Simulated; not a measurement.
C: several calculations on one system

### Relaxation

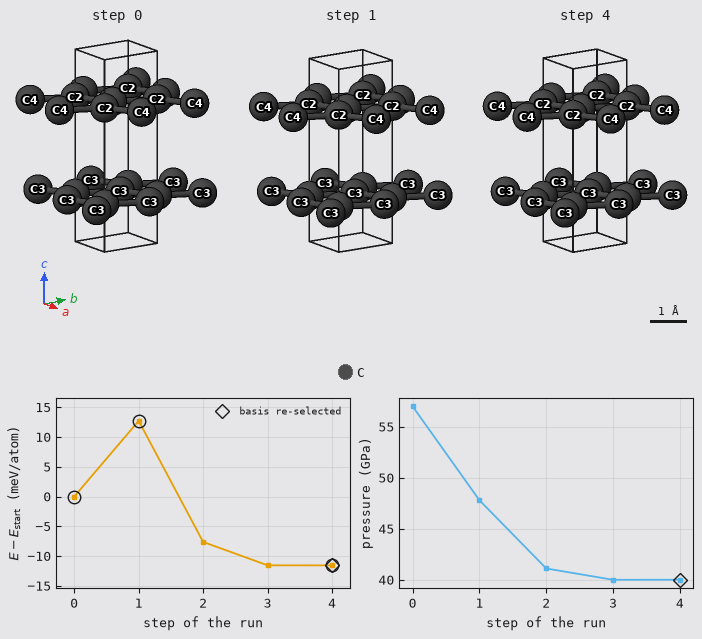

Frames of a relaxation of solid C (set up in P6_3/mmc), marked on the history of the run. The picture is a ball-and-stick view of the cell of the calculation, seen slightly off an axis.

Case: relaxed at 40 GPa.

These are results of DFT r2SCAN, scalar-relativistic, plane waves, PAW, not measurements. Settings: plane-wave cutoff 500 eV; k-point mesh 24 × 24 × 8; occupations gaussian; smearing width 0.1 eV; target pressure 40 GPa; no spin polarisation; cell and atoms relaxed; force threshold 0.008 eV/Å; at most 50 steps.

**Describe the path.**

The atoms keep their places relative to the cell (all moves are under 0.005 Å). The volume changes by −1.4 %, with a = b 2.359 → 2.398 Å (+1.7 %), c 5.497 → 5.242 Å (−4.6 %). Near-neighbour distances that change, for instance: C–C 1.362 → 1.385 Å. The space group stays P6_3/mmc (No. 194). Over 3 accepted moves (4 points after the start) the energy falls by 11.6 meV per atom. With the target pressure of 40 GPa, the enthalpy E + pV changes by −35.3 meV per atom. All forces vanish by symmetry, so only the cell relaxes. The pressure goes from 57.00 to 40.01 GPa. The SCF was repeated once at an unchanged geometry on a basis and grid sized afresh for the cell, which shifted the energy by less than 0.05 meV per atom at most. Energy changes below include the shifts from bases selected anew. From step 0 to 1: volume −2.8 %, energy +12.7 meV per atom. From step 1 to 4: volume +1.4 %, energy −24.3 meV per atom.

| step | E − E(0), meV/atom | pressure, GPa | volume, Å³/atom | note |
| --- | --- | --- | --- | --- |
| 0 | 0.00 | 57.00 | 6.624 |  |
| 1 | 12.72 | 47.80 | 6.442 |  |
| 2 | -7.62 | 41.12 | 6.514 |  |
| 3 | -11.55 | 40.01 | 6.529 |  |
| 4 | -11.55 | 40.01 | 6.529 | same geometry, new basis |

### Relaxation

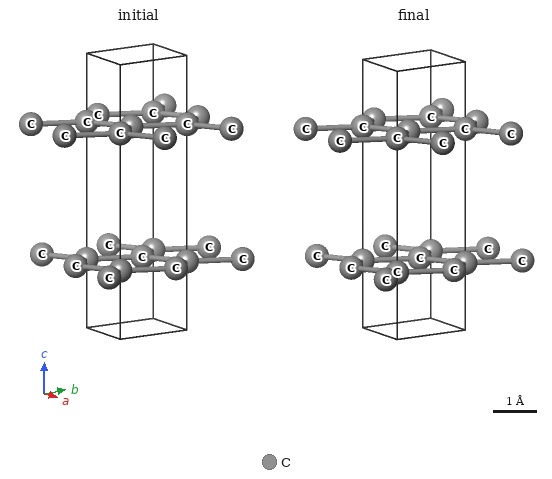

The structure of crystalline C (set up in P6_3/mmc) before (left) and after (right) a relaxation, at one scale.

Style: ball-and-stick. Shown: the cell of the calculation, slightly off an axis.

Case: relaxed at 5 GPa.

The calculation used DFT r2SCAN, scalar-relativistic, plane waves, PAW. (plane-wave cutoff 500 eV; k-point mesh 18 × 18 × 6; occupations gaussian; smearing width 0.1 eV; target pressure 5 GPa; no spin polarisation; cell and atoms relaxed; force threshold 0.008 eV/Å; at most 50 steps)

Describe what moved and what it gained.

Answer. The atoms keep their places relative to the cell (all moves are under 0.005 Å). The volume changes by +2.5 %, with a = b 2.389 → 2.446 Å (+2.4 %), c 6.468 → 6.321 Å (−2.3 %). Near-neighbour distances that change, for instance: C–C 1.379 → 1.412 Å. The space group stays P6_3/mmc (No. 194). Over 4 accepted moves (5 points after the start) the energy falls by 49.3 meV per atom. With the target pressure of 5 GPa, the enthalpy E + pV changes by −43.2 meV per atom. All forces vanish by symmetry, so only the cell relaxes. The pressure goes from 28.57 to 4.98 GPa. At 1 point the geometry stayed and the basis and grid were re-selected for the new cell (energy shift of 0.1 meV per atom at most each time). The run took 47 s on 1 thread of Arm Neoverse V1, with other jobs on the host, peak memory 0.41 GiB.

### Series

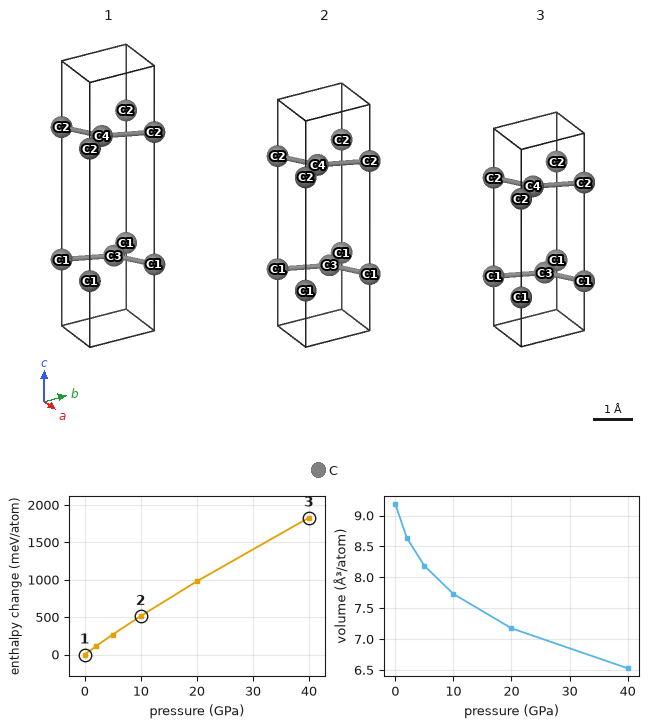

Members of a series of calculations on solid C (set up in P6_3/mmc), marked on the first curve. Style: ball-and-stick. Shown: the cell of the calculation, slightly off an axis.

All numbers below come from DFT r2SCAN, scalar-relativistic, plane waves, PAW. Settings: plane-wave cutoff 500 eV; occupations gaussian; smearing width 0.1 eV; no spin polarisation. The k-mesh is chosen for each cell (18×18×6, 24×24×8).

> How does the crystal respond to pressure?

The structure is relaxed at several pressures. 1 (pressure 0.0 GPa): enthalpy change 0.0 meV/atom, volume 9.19 Å³ per atom. 2 (pressure 10.0 GPa): enthalpy change 516 meV/atom, volume 7.73 Å³ per atom. 3 (pressure 40.0 GPa): enthalpy change 1831 meV/atom, volume 6.53 Å³ per atom. The rest compares 1 with 3. The drawn cell changes as follows: a = b 2.456 → 2.398 Å (−2.3 %), c 7.036 → 5.242 Å (−25.5 %); the volume changes by −28.9 %. Some distances before and after: C–C 1.418 → 1.385 Å.
